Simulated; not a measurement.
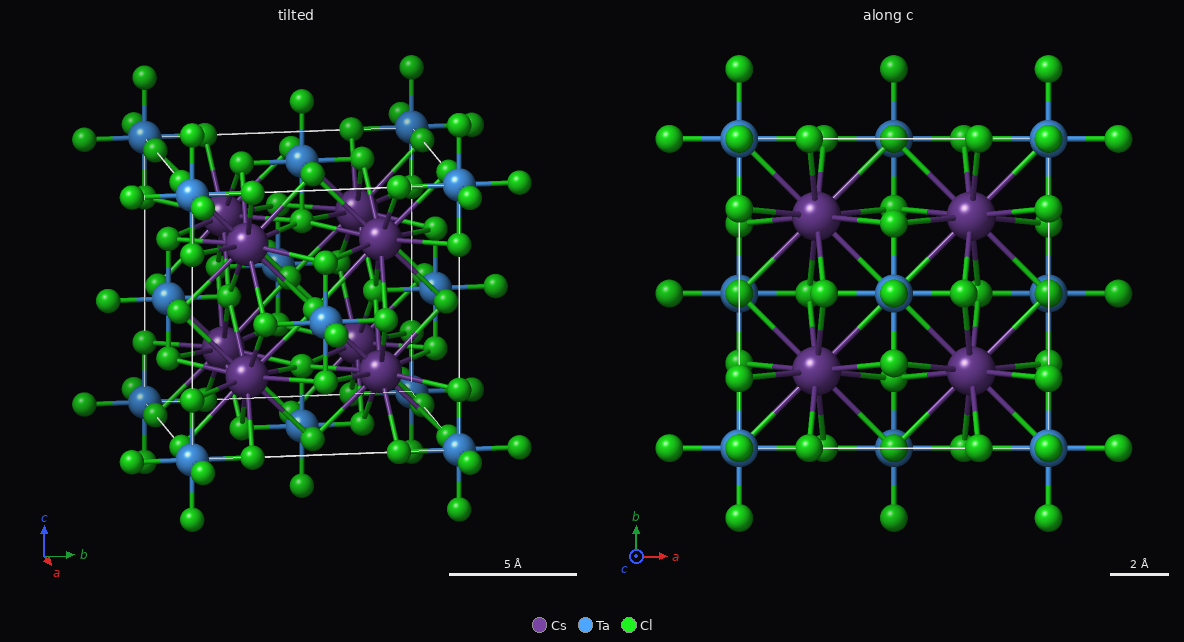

Shown here is a ball-and-stick view of the crystal, taken slightly off an axis and along the c axis. The wireframe shows the conventional unit cell. Some atoms of the next cells are drawn as well.

The box has a = 10.739 Å, b = 10.739 Å, c = 10.739 Å, α = 90.00°, β = 90.00°, γ = 90.00°.

Counted as bonded: Cl–Cs up to 4.50 Å, Cl–Ta up to 3.06 Å (cut-off distances).

The composition is Cs$_{2}$TaCl$_{6}$.

Lattice type?

Face-centred cubic.

Which atoms are bonded to Cl?

Each Cl has four Cs and one Ta in a distorted square pyramidal arrangement (about 3.8 Å to Cs, 2.4 Å to Ta).

What are the neighbours of Cs?

Twelve Cl at about 3.8 Å.

Describe the bonded network.

With all bonds counted the structure is a three-dimensional framework. Leaving out the bonds to Cs, what remains is separate TaCl6 groups.

Starting structure: a structure based on an entry of the Crystallography Open Database. The cell was then strained or its atoms displaced on purpose. The atoms were relaxed in a fixed cell with DFT PBE, scalar-relativistic, plane waves, PAW.

Time and hardware: the PBE relaxation behind this (9 atoms in its input) needed 39 s of wall time on 2 threads of Arm Neoverse V1. Command: `dft run input.yaml --threads 2 --pin off --max-ram 5120MiB --backend cpu --events-out ev --progress --plain --runs-dir out`. The host was shared with other jobs. The program was a development build.
